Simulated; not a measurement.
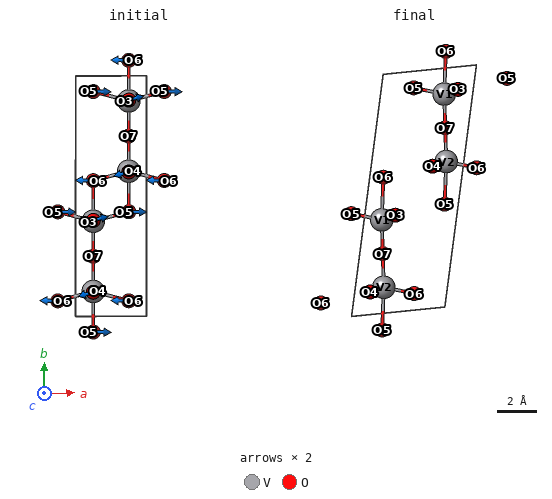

The structure of crystalline V2O5 (a generated structure, set up in P2/m) (coarse preliminary run) before (left) and after (right) a relaxation, at one scale. The blue arrows give the displacements (the part carried along by the change of the cell is left out), 2 times their true length.

A ball-and-stick model of the larger cell on standard axes (2 times the calculation's cell), seen along the c axis.

Case: Ta → V on all its sites, cell and atoms relaxed.

Level of theory: DFT PBEsol, scalar-relativistic, plane waves, PAW. Settings: plane-wave cutoff 420 eV; k-point mesh 6 × 6 × 4; occupations gaussian; smearing width 0.1 eV; no spin polarisation; cell and atoms relaxed; force threshold 0.05 eV/Å; at most 60 steps.

Q: Describe what moved and what it gained.

A: After 32 accepted moves (38 points after the start) the energy has fallen by 145 meV per atom. The largest force component goes from 0.34 to 0.026 eV/Å. The pressure goes from −18.08 to 0.04 GPa. The line search rejected the trial step at point 11 of the run, counted from 0. At 5 points the geometry stayed and the basis and grid were re-selected for the new cell (energy shift of 8.7 meV per atom at most each time). The largest moves relative to the cell, 0.49 Å, are those of O5 and O6. O6 goes roughly along −a. By element the largest moves are O 0.49 Å, V 0.31 Å. The drawn cell changes as follows: a 3.715 → 4.908 Å (+32.1 %), b 12.587 → 12.781 Å (+1.5 %), c 3.735 → 3.228 Å (−13.6 %), γ 89.9° → 76.8°; the volume changes by +12.8 %. Among the contacts that change: V1–O5 1.923 → 3.392 Å, V1–O5 (another image) 1.921 → 1.625 Å, V1–V2 3.208 → 2.970 Å, V1–O6 2.124 → 2.234 Å. Near contacts open, among them: V1–O5 (1.92 → 3.39 Å), V2–O6 (1.92 → 3.39 Å). Bond angles that change, for instance: V1–O3–V1 177.3° → 129.7°, O4–V2–O4 177.3° → 129.7°, O4–V2–O6 89.7° → 111.5°. The space group stays P2/m (No. 10).

Run time: a run of the PBEsol cell relaxation behind this (7 atoms in its input) took 74 s of wall time on 2 threads of AMD EPYC 9R45 (Zen 5), with a peak memory of 0.52 GiB. Command: `dft run input.yaml --threads 2 --pin off --max-ram 5120MiB --backend cpu --events-out ev --progress --plain --runs-dir out`. The host was shared, and the program was a development build.
